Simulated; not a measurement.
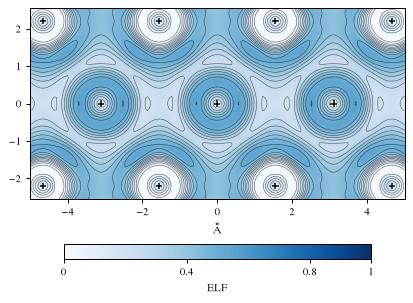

The ELF on a plane through atoms (crosses mark nuclei in the plane).

These are results of DFT PBE, scalar-relativistic, plane waves, PAW, not measurements.

Candidates:
A. In$_{3}$SbTe$_{2}$, a = 4.42 Å, b = 4.42 Å, c = 10.72 Å, α = 90.00°, β = 90.00°, γ = 120.00°. Space group P-3m1; a cell that goes back to a database of computed crystals (as listed there, or changed since), not necessarily the ambient phase.
B. ScPd$_{3}$, a = 3.98 Å, b = 3.98 Å, c = 3.98 Å, α = 90.00°, β = 90.00°, γ = 90.00°. Space group Pm-3m; computed pressure about 3 GPa in this cell; computed without spin polarisation.
C. AlPd, a = 3.11 Å, b = 3.11 Å, c = 3.11 Å, α = 90.00°, β = 90.00°, γ = 90.00°. Space group Pm-3m; a structure from a database of computed crystals, not necessarily the ambient phase; changed on purpose from its base cell (volume × 1.03); computed pressure about −4 GPa in this cell; computed without spin polarisation.

**Which candidate gave the map?**

Candidate C: AlPd on the (110) plane of the conventional cell, which holds Al and Pd. Al–Pd (2.69 Å): the ELF is about 0.35 at the midpoint (no localised pair shows between them).

Cost: 3 timed runs behind this (PBE single point; inputs of 2 to 6 atoms) needed 2.9 s to 2.3 min of wall time each, on one thread of Arm Neoverse V1 or Arm Neoverse V2. Launch command: `dft run input.yaml --threads 1 --pin off --max-ram 2560MiB --backend cpu --events-out ev --progress --plain --runs-dir out`. The hosts were shared, and the program was a development build.
